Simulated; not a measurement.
# SrNiO2: single-point calculation (part 2 of 2)

The same run, continued: SrNiO2 (Cmcm, 8 atoms in the cell); DFT PBE+U, scalar-relativistic, plane waves, PAW, Ueff = 5 eV on Ni atom 3 d; Ueff = 5 eV on Ni atom 4 d, spin-polarised; cutoff 420 eV, 5×5×5 k-mesh, Gaussian smearing of 0.05 eV, collinear spins. The structure derives from an entry of the Crystallography Open Database. It belongs to a series of runs on one base structure; here: natural orbitals of the symmetric run, filled by rank.

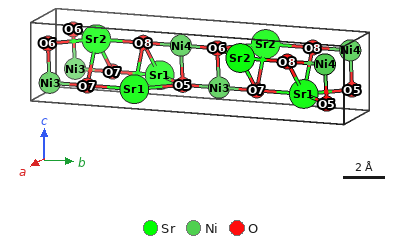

Fig. 1: The input geometry (ball-and-stick view of the cell 2 times as large as that of the calculation, set on its symmetry axes, seen slightly off an axis; atoms are numbered from 1 in the order of the input).

## Output, continued
```
  k-point 0 ↑: bands = ["-95.6957", "-93.5656", "-56.7282", "-56.0073", "-55.4363", "-54.1754", "-54.1395", "-53.6343", "-23.8504", "-23.7856", "-9.2542", "-8.5301", "-7.4537", "-7.1091", "-5.9424", "-5.7763", "-5.7322", "-5.6045", "-5.4945", "-5.3599", "2.7433", "2.9778", "3.2098", "3.9212", "4.0752", "4.6018", "4.9170", "4.9981", "5.1007", "5.5241", "6.0971", "6.6490", "6.6789", "7.0789", "7.4304", "7.7645", "8.1820", "8.2958", "8.4589", "8.5371", "10.5487", "10.5771", "11.8582", "12.5718", "14.4017", "14.5055", "15.0215", "15.5790", "16.1374", "16.6246", "17.0277"]
  k-point 1 ↑: bands = ["-95.6957", "-93.5657", "-56.7283", "-56.0073", "-55.4364", "-54.1755", "-54.1395", "-53.6343", "-23.8370", "-23.7843", "-9.0998", "-8.4997", "-7.6727", "-7.4598", "-5.8210", "-5.7023", "-5.6977", "-5.5984", "-5.2574", "-5.1853", "2.4812", "2.6144", "2.9248", "3.4920", "4.0750", "4.1676", "4.6364", "5.0398", "5.4233", "5.6651", "5.9120", "6.4350", "6.7393", "7.3641", "7.5891", "7.7845", "7.9485", "8.1313", "8.3480", "8.5020", "10.8525", "11.5867", "12.3522", "13.0885", "14.8387", "14.9345", "15.1935", "15.9960", "16.6231", "16.7293", "16.7752"]
  k-point 2 ↑: bands = ["-95.6956", "-93.5658", "-56.7284", "-56.0073", "-55.4364", "-54.1757", "-54.1395", "-53.6343", "-23.8092", "-23.7884", "-8.7649", "-8.5031", "-7.9680", "-7.8671", "-5.7447", "-5.6461", "-5.6410", "-5.6009", "-4.9413", "-4.8695", "1.7015", "2.4351", "2.4390", "2.8700", "4.0635", "4.1176", "4.1747", "5.0710", "5.4833", "5.5771", "5.9900", "6.7528", "6.9905", "7.2956", "7.3245", "7.3544", "7.5278", "7.8768", "8.1704", "9.4620", "11.2868", "12.6597", "13.5704", "14.3109", "14.8950", "15.4714", "15.9807", "16.0137", "16.8567", "17.1620", "17.2334"]
  k-point 26 ↓: bands = ["-95.6951", "-93.5663", "-56.7279", "-56.0068", "-55.4359", "-54.1762", "-54.1400", "-53.6348", "-23.8091", "-23.7885", "-8.8103", "-8.5418", "-7.8843", "-7.8121", "-5.7487", "-5.6731", "-5.6408", "-5.6010", "-4.9731", "-4.8921", "1.7035", "2.4347", "2.4926", "2.9961", "4.0559", "4.0895", "4.1660", "5.0607", "5.3556", "5.4858", "6.1793", "6.7949", "6.8270", "7.1155", "7.4415", "7.4707", "7.6326", "7.7990", "8.0454", "9.5279", "11.2852", "12.6848", "13.8740", "14.3292", "14.8973", "15.5215", "15.6725", "15.8231", "16.4707", "16.9603", "17.5123"]
Occupation matrices written to [file]
--- Löwdin populations: 8 sites ---
  site symbol       q [e]    m [muB]
     0     Sr      8.3446     0.0036
     1     Sr      8.3446    -0.0036
     2     Ni     16.8780     1.6600
     3     Ni     16.8780    -1.6600
     4      O      7.1150    -0.1264
     5      O      7.1150     0.1265
     6      O      7.2478     0.0646
     7      O      7.2478    -0.0646
  spilling = 0.010365 (of n_electrons = 80.000000)
--- Occupation matrices: 2 shells (run DFT+U table (all-electron-ortho-atomic); ε = 3.50e-3) ---
  Ni2 d_3D: site group C2v (mm2)
  Ni2 d_3D up     Tr n = 4.9582  λ = 0.970 0.994 0.997 0.998 0.999  [x2-y2 0.89 A1(1.00) | 4× xz 0.25 A1(0.25)]
  Ni2 d_3D dn     Tr n = 3.2916  λ = 0.069 0.267 0.963 0.996 0.996  [xz 1.00 A2(1.00) | z2 0.58 A1(1.00) | x2-y2 0.58 A1(1.00) | 2× yz 0.50 B1(0.50)]
  specified occupation → Ni2 d_3D up: matrix, ‖Δ‖_F = 0.0541, Tr Δ = -0.1082, displaced = 0.0541, d_λ = 0.0541; orbital distance = 0.0000
  specified occupation → Ni2 d_3D dn: matrix, ‖Δ‖_F = 0.2606, Tr Δ = -0.3416, displaced = 0.1835, d_λ = 0.2546; orbital distance = 0.0687
  Ni3 d_3D: site group C2v (mm2)
  Ni3 d_3D up     Tr n = 3.2916  λ = 0.069 0.267 0.963 0.996 0.996  [xz 1.00 A2(1.00) | z2 0.58 A1(1.00) | x2-y2 0.58 A1(1.00) | 2× yz 0.50 B1(0.50)]
  Ni3 d_3D dn     Tr n = 4.9582  λ = 0.970 0.994 0.997 0.998 0.999  [x2-y2 0.89 A1(1.00) | 4× xz 0.25 A1(0.25)]
  specified occupation → Ni3 d_3D up: matrix, ‖Δ‖_F = 0.2606, Tr Δ = -0.3416, displaced = 0.1835, d_λ = 0.2545; orbital distance = 0.0687
  specified occupation → Ni3 d_3D dn: matrix, ‖Δ‖_F = 0.0541, Tr Δ = -0.1082, displaced = 0.0541, d_λ = 0.0541; orbital distance = 0.0000
  Tr n, λ and their labels are of the run-group-symmetrised matrices; stabiliser: 8 of 16 elements of G0×{1,Θ} (closed), max defect 2.6e-5 at τ = 7.4e-4
```

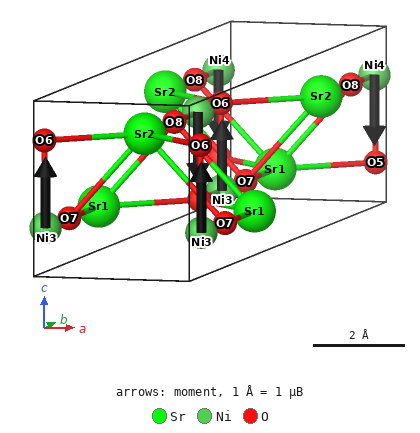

Fig. 2: Magnetic moments of the sites as black arrows (ball-and-stick view of the cell 2 times as large as that of the calculation, set on its symmetry axes, seen slightly off an axis; atoms are numbered from 1 in the order of the input); small moments hardly show. The run is collinear, so the axis drawn is arbitrary. Site moments: Ni4 (−1.59 μB); Ni3 (1.59 μB); O6 (0.10 μB); O5 (−0.10 μB). They are counted near the atoms and needn't add up to the moment of the cell.

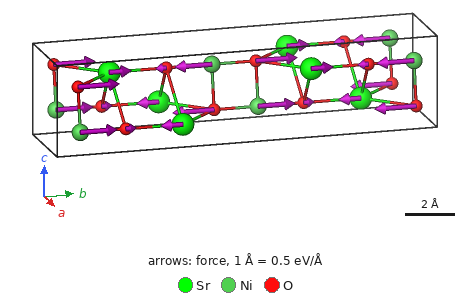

Fig. 3: Forces on the atoms as pink arrows (ball-and-stick view of the cell 2 times as large as that of the calculation, set on its symmetry axes, seen slightly off an axis). The largest act on O5, O6 (0.91 eV/Å); Ni3, Ni4 (0.81 eV/Å); Sr1, Sr2 (0.49 eV/Å). Atoms are counted from 1 in the order of the input and aren't labelled in the picture. The geometry is not a stationary point of this energy.

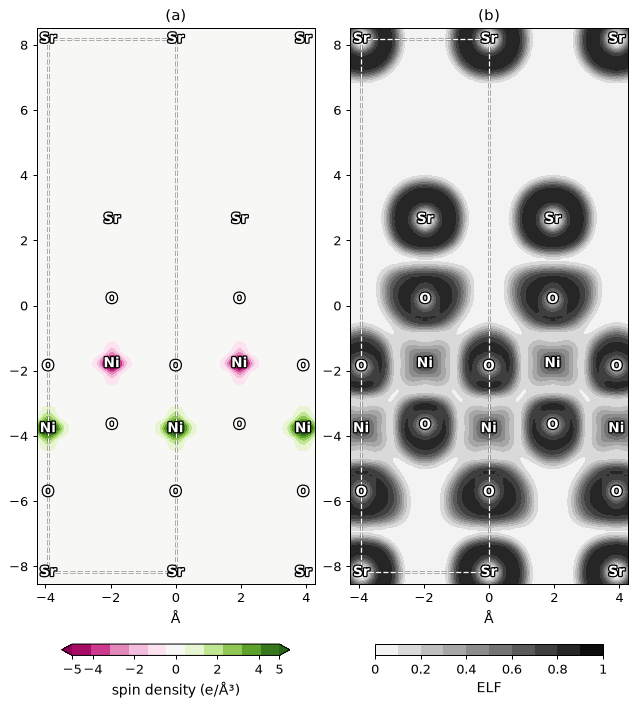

Fig. 4: (a) magnetisation density (up minus down); (b) ELF on the (010) plane of the conventional cell of the magnetic structure. The plane passes through Sr, Ni and O nuclei. Ni–O (1.90 Å): the ELF is about 0.20 at the midpoint. Ni–O (1.96 Å): the ELF is about 0.20 at the midpoint. The strong features right at Sr and Ni lie inside the PAW spheres (semicore, d or f shells) and say nothing about bonding. The cell of the calculation (8 atoms) carries 0.0 μB net. The plotted fields are those of the smooth pseudo-waves, so they aren't physical inside the PAW spheres.

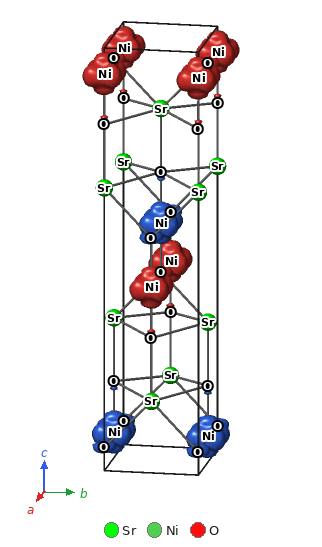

Fig. 5: Isosurfaces of the spin density (up minus down) at +0.15 (red) and −0.15 e/Å³ (blue), seen slightly off an axis. Sticks mark near contacts. The outline is the cell set on symmetry axes of the magnetic structure. The cell of the calculation (8 atoms) carries 0.0 μB net.

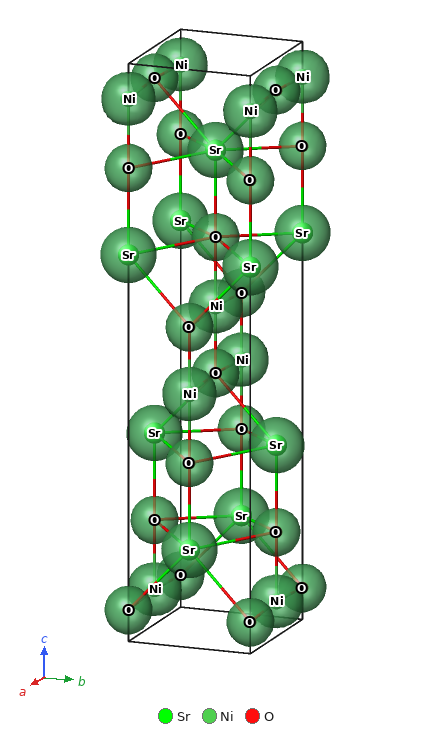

Fig. 6: Isosurface of the valence pseudo-density at 1.5 e/Å³ (green), seen slightly off an axis. Sticks mark near contacts. The outline is the cell set on symmetry axes of the magnetic structure. At this value the density breaks into separate islands; it holds about 65 % of the electrons treated as valence (semicore included). It is pinched off along the Ni–O (1.90 Å), Sr–O (2.45 Å), Ni–O (1.96 Å) and Sr–O (2.59 Å) contacts. On the grid the lowest density along these lines, outside the cores, is 0.74 e/Å³ (Ni–O, 1.90 Å), 0.27 e/Å³ (Sr–O, 2.45 Å), 0.65 e/Å³ (Ni–O, 1.96 Å) and 0.21 e/Å³ (Sr–O, 2.59 Å).

This output came from the following input.

## Input
```yaml
crystal:
  lattice:
    - [1.79050015, -8.18100071, 0.0]
    - [1.79050015, 8.18100071, 0.0]
    - [0.0, 0.0, 3.91500034]
  atoms:
    - { symbol: Sr, position: [0.669, 0.331, 0.25] }
    - { symbol: Sr, position: [0.331, 0.669, 0.75] }
    - { symbol: Ni, position: [0.939, 0.061, 0.25], spin: 2.0 }
    - { symbol: Ni, position: [0.061, 0.939, 0.75], spin: -2.0 }
    - { symbol: O, position: [0.055, 0.945, 0.25] }
    - { symbol: O, position: [0.945, 0.055, 0.75] }
    - { symbol: O, position: [0.819, 0.181, 0.25] }
    - { symbol: O, position: [0.181, 0.819, 0.75] }
basis:
  ecutwfc: 420
  ecutrho_ratio: 4
kpoints:
  mp_grid: { grid: [5, 5, 5] }
hamiltonian:
  xc: pbe
  hubbard:
    sites:
      - { site: 2, l: d, u_eff: 5.0, starting_ns: [{ spin: up, occupation_matrix: s2up }, { spin: down, occupation_matrix: s2down }] }
      - { site: 3, l: d, u_eff: 5.0, starting_ns: [{ spin: up, occupation_matrix: s3up }, { spin: down, occupation_matrix: s3down }] }
    occupation_matrices:
      s2up:
        matrix:
          - [0.97, 0.0, 0.0, 0.0, 0.0]
          - [0.0, 0.97, 0.0, 0.0, 0.0]
          - [0.0, 0.0, 0.97, 0.0, 0.0]
          - [0.0, 0.0, 0.0, 0.97, 0.0]
          - [0.0, 0.0, 0.0, 0.0, 0.97]
      s2down:
        matrix:
          - [0.37832, 0.0, 0.0, -0.46045, 0.0]
          - [0.0, 0.02, 0.0, 0.0, 0.0]
          - [0.0, 0.0, 0.97, 0.0, 0.0]
          - [-0.46045, 0.0, 0.0, 0.61168, 0.0]
          - [0.0, 0.0, 0.0, 0.0, 0.97]
      s3up:
        matrix:
          - [0.37832, 0.0, 0.0, -0.46045, 0.0]
          - [0.0, 0.02, 0.0, 0.0, 0.0]
          - [0.0, 0.0, 0.97, 0.0, 0.0]
          - [-0.46045, 0.0, 0.0, 0.61168, 0.0]
          - [0.0, 0.0, 0.0, 0.0, 0.97]
      s3down:
        matrix:
          - [0.97, 0.0, 0.0, 0.0, 0.0]
          - [0.0, 0.97, 0.0, 0.0, 0.0]
          - [0.0, 0.0, 0.97, 0.0, 0.0]
          - [0.0, 0.0, 0.0, 0.97, 0.0]
          - [0.0, 0.0, 0.0, 0.0, 0.97]
    ns_hold: { iters: 10 }
scf:
  occupations: { method: gaussian, width: 0.05 }
  lower_state_search: "off"
  max_iter: 150
output:
  forces: true
  stress: true
  eigenvalues: true
  populations: true
  hubbard: { sites: [{ site: 2, l: d }, { site: 3, l: d }] }
  write_density: true
  write_potential: true
  elf: true
  volumetric_format: npy
magnetization:
  spin_polarized: true
```

Launch command:
```bash
dft run input.yaml --threads 4 --pin off --max-ram 6144MiB --backend cpu --events-out ev --progress --plain --runs-dir out
```

## Summary

```json
{"quantity": "outcome", "value": "converged"}
{"quantity": "space group (tolerance 0.01 Å)", "value": "Cmcm (63)"}
{"quantity": "electrons treated", "value": "80"}
{"quantity": "free energy", "value": "−21037.8940 eV"}
{"quantity": "Fermi energy", "value": "9.959 eV"}
{"quantity": "gap on the k-point mesh", "value": "0.86 eV"}
{"quantity": "net moment of the cell", "value": "0.00 μB"}
{"quantity": "integrated absolute moment", "value": "3.88 μB"}
{"quantity": "pressure", "value": "6.73 GPa"}
{"quantity": "largest force (length of the vector)", "value": "0.905 eV/Å"}
{"quantity": "hardware", "value": "4 threads of Arm Neoverse V1, 24 GiB of memory available, shared host"}
{"quantity": "wall time", "value": "31 s (CPU time 2 min)"}
{"quantity": "peak memory", "value": "0.63 GiB"}
```
